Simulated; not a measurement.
System: Zn.

Input

```
crystal:
  lattice:
    - [-0.6811390613, 1.6034125445, 1.6034125445]
    - [1.6034125445, -0.6811390613, 1.6034125445]
    - [1.6034125445, 1.6034125445, -0.6811390613]
  atoms:
    - { symbol: Zn, position: [0.0, 0.0, 0.0] }
basis:
  ecutwfc: 520.0
kpoints:
  mp_grid: { grid: [22, 22, 22] }
hamiltonian:
  xc: pbesol
scf:
  occupations: { method: gaussian, width: 0.15 }
output:
  forces: true
  stress: true
  eigenvalues: true
  write_density: true
  write_potential: true
  elf: true
  volumetric_format: npy
```

Command:

```sh
dft run input.yaml --threads 1 --pin off --max-ram 2048MiB --backend cpu --events-out ev --progress --plain --runs-dir out
```

Below, planes, directions and counts refer to the conventional cell (a = 3.23 Å, b = 3.23 Å, c = 4.37 Å, α = 90.00°, β = 90.00°, γ = 120.00°).

Space group R-3m; a cell that goes back to a database of computed crystals (as listed there, or changed since), not necessarily the ambient phase; computed pressure about 27 GPa in this cell.

Level of theory: DFT PBEsol, scalar-relativistic, plane waves, PAW.

Question: What can the converged valence pseudo-density and electron localisation function tell about the bonding?

Answer: Zn–Zn (2.37 Å): ρ at the midpoint is about 0.33 e/Å³; the ELF is about 0.30 at the midpoint (no localised pair shows between them).

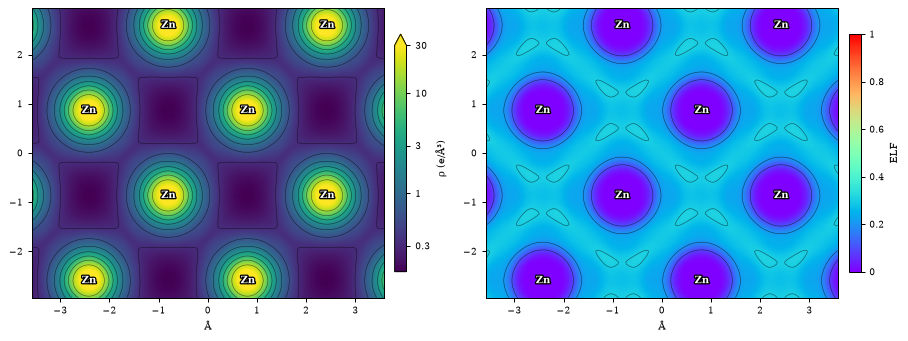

Computed valence pseudo-density and electron localisation function on the (101) plane of the conventional cell, in this order. 

The density is the valence pseudo-density of a PAW calculation; it isn't the true density close to the nuclei.

Time and hardware: the PBEsol single point behind this took 7.8 s of wall time on one thread of AMD EPYC 9R14 (Zen 4), with a peak memory of 0.51 GiB. The host was shared, so the time is rough. The program was a development build.
